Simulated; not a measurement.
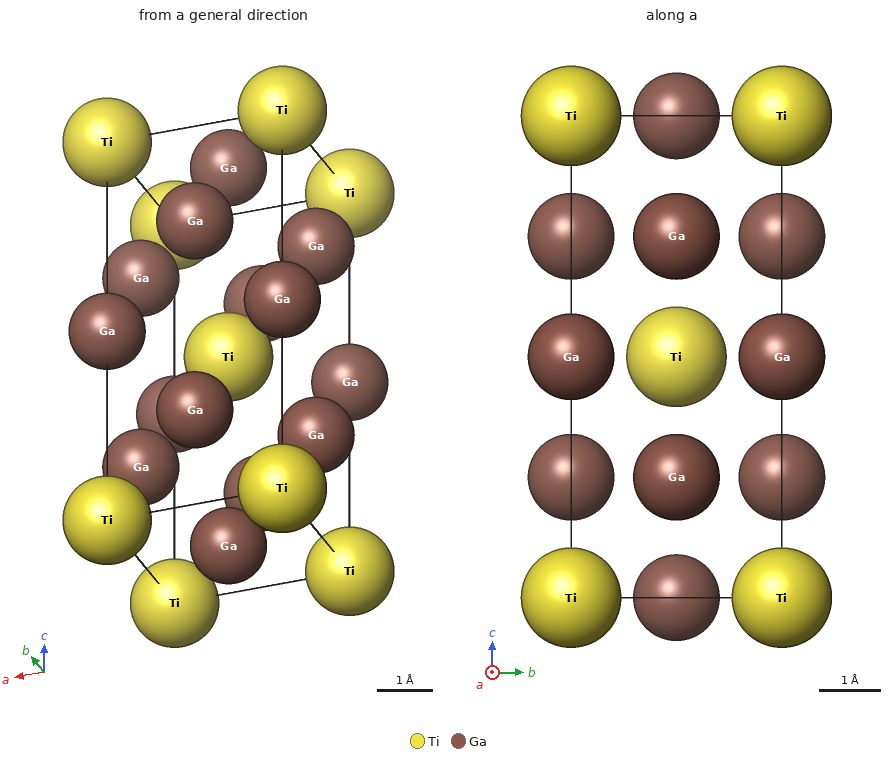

View from a general direction and along the a axis, drawn as a spheres-only model. Atoms at the boundary of the conventional unit cell (the box) are drawn once for each face, edge or corner they touch.

What is the chemical formula?

TiGa$_{3}$. The cell holds 2 Ti, 6 Ga, counting shared atoms by their share.

What kind of lattice is this?

Body-centred tetragonal.

Which of the 230 space groups is it?

I4/mmm (No. 139), with Ti on 2a, Ga on 2b and Ga on 4d.

Source of the structure: a structure as deposited in the Crystallography Open Database. It was relaxed with DFT r2SCAN, scalar-relativistic, plane waves, PAW under a constraint or pressure on the cell, so some stress remains.

At this level of theory the run's own cell isn't at rest (compressed, at 50 GPa), so its distances can differ from those at equilibrium, the more so the softer the solid.

The run behind this (4 atoms in its input) took 3.6 min of wall time on one thread of virtual AMD Turin (Zen 5), with a peak memory of 1 GiB. The host was shared with other jobs. The program was a development build.
